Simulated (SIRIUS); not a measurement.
## Pb: 7 runs along one coordinate

System: Pb (Im-3m, 1 atom in the cell).
Method: Kohn-Sham DFT of a periodic cell, PBE, dojo-sr-pbe-0.4.1-standard, no spin polarisation (SIRIUS 7.12.0).

The 7 runs differ only in the geometry, by an even scaling of the cell at fixed fractional positions. The structure derives from a Materials Project entry.

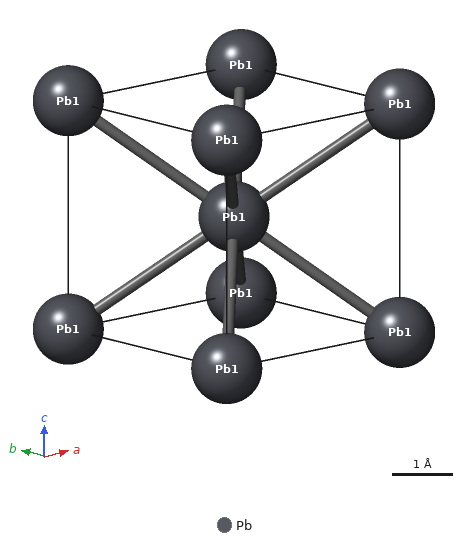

Figure 1. The structure of run 4 (ball-and-stick view of the cell 2 times as large as that of the calculation, set on its symmetry axes, seen at an oblique angle; atoms are numbered from 1 in the order of the input).

**Input of run 4**
```
{
  "control": {
    "processing_unit": "cpu",
    "verbosity": 2,
    "num_bands_to_print": 14,
    "print_forces": true,
    "print_stress": true
  },
  "parameters": {
    "electronic_structure_method": "pseudopotential",
    "xc_functionals": ["XC_GGA_X_PBE", "XC_GGA_C_PBE"],
    "gk_cutoff": 7.5,
    "pw_cutoff": 15.0,
    "ngridk": [9, 9, 9],
    "shiftk": [0, 0, 0],
    "smearing": "fermi_dirac",
    "smearing_width": 0.0018374661,
    "num_bands": 14,
    "num_mag_dims": 0,
    "num_dft_iter": 100,
    "energy_tol": 1e-08,
    "density_tol": 1e-06
  },
  "iterative_solver": {
    "type": "davidson",
    "min_tolerance": 1e-10
  },
  "mixer": {
    "type": "anderson",
    "beta": 0.7,
    "max_history": 8
  },
  "settings": {
    "tol_ne": 1e-10
  },
  "unit_cell": {
    "lattice_vectors": [
      [-0.57735026919, 0.57735026919, 0.57735026919],
      [0.57735026919, -0.57735026919, 0.57735026919],
      [0.57735026919, 0.57735026919, -0.57735026919]
    ],
    "lattice_vectors_scale": 6.4796270145,
    "atom_coordinate_units": "lattice",
    "atom_types": ["Pb"],
    "atom_files": {
      "Pb": "Pb.json"
    },
    "atoms": {
      "Pb": [
        [0.0, 0.0, 0.0]
      ]
    }
  }
}
```

Command:
```bash
upf_to_json Pb.upf
OMP_NUM_THREADS=1 sirius.scf --input=sirius.json --output=out.json --task=0
```

Lattice vectors (Å) and fractional positions of run 4:
```
  -1.979660    1.979660    1.979660
   1.979660   -1.979660    1.979660
   1.979660    1.979660   -1.979660
Pb  0.000000  0.000000  0.000000
```

Run 2 has the same physical settings and fractional positions; its lattice vectors (Å) are:
```
  -1.952904    1.952904    1.952904
   1.952904   -1.952904    1.952904
   1.952904    1.952904   -1.952904
```

**Results, with one run withheld**

| run | volume per atom (Å³) | free energy per atom, from the lowest run given (meV) | pressure (GPa) |
| --- | --- | --- | --- |
| 1 | 29.172 | 27.92 | 3.94 |
| 2 | 29.792 | ? | ? |
| 3 | 30.413 | 6.35 | 1.71 |
| 4 | 31.034 | 1.51 | 0.80 |
| 5 | 31.654 | 0.00 | 0.00 |
| 6 | 32.275 | 1.37 | −0.70 |
| 7 | 32.896 | 5.25 | −1.30 |

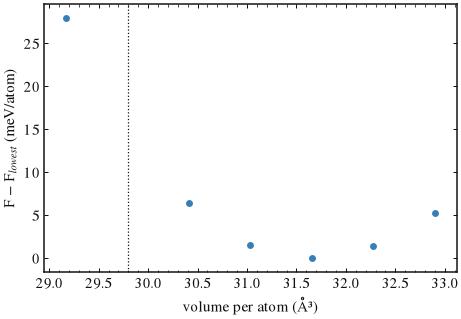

Figure 2. Free energy per atom of the runs given; the dotted line marks run 2.

Estimate the energy of run 2 from the others.

A cubic polynomial in V^(−2/3) (the Birch–Murnaghan form), fitted to the 6 runs given, misses them by at most 0.01 meV per atom. With x = V^(−2/3) − 0.10090 Å⁻², it reads F = 0.80249 + 1663 x + 8.6892e+05 x² + 8.4748e+06 x³ (meV per atom). At run 2 it gives 14.97 meV per atom, and the run itself gives 14.98. The slope of the fit gives a pressure −dF/dV of 2.76 GPa there, and the run prints 2.76 GPa. The fit has its minimum at 31.656 Å³ per atom, where V d²F/dV² gives 37.9 GPa: the bulk modulus at this level, since symmetry fixes the shape and the positions.

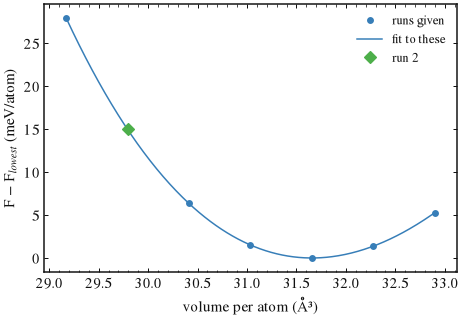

Figure 3. The fit and the withheld run.

**Some lines of the output (run 2)**
```
[...]
[find] Total energy                   :     -70.37999803 (Ha),    -140.75999606 (Ry)
[find] Free energy (E-TS)             :     -70.38015052 (Ha),    -140.76030103 (Ry)
[find] Efermi                         :       0.43124461
[find] Total energy                   :     -70.37999814 (Ha),    -140.75999629 (Ry)
[find] Free energy (E-TS)             :     -70.38015063 (Ha),    -140.76030126 (Ry)
[find] Efermi                         :       0.43124637
[find] Total energy                   :     -70.37999818 (Ha),    -140.75999636 (Ry)
[find] Free energy (E-TS)             :     -70.38015065 (Ha),    -140.76030131 (Ry)
[find] Efermi                         :       0.43124842
[find] Total energy                   :     -70.37999818 (Ha),    -140.75999637 (Ry)
[find] Free energy (E-TS)             :     -70.38015066 (Ha),    -140.76030131 (Ry)
[find] Efermi                         :       0.43124852
[find] Total energy                   :     -70.37999819 (Ha),    -140.75999637 (Ry)
[find] Efermi                         :       0.43124876
```

Notes: Spin–orbit coupling is left out, which matters for Pb.

Timing: 7 timed runs behind this (PBE single point) took 9.8 to 12 s of wall time each (median 11 s), on one thread of Intel Xeon Platinum 8488C (Sapphire Rapids). The hosts were shared with other jobs.
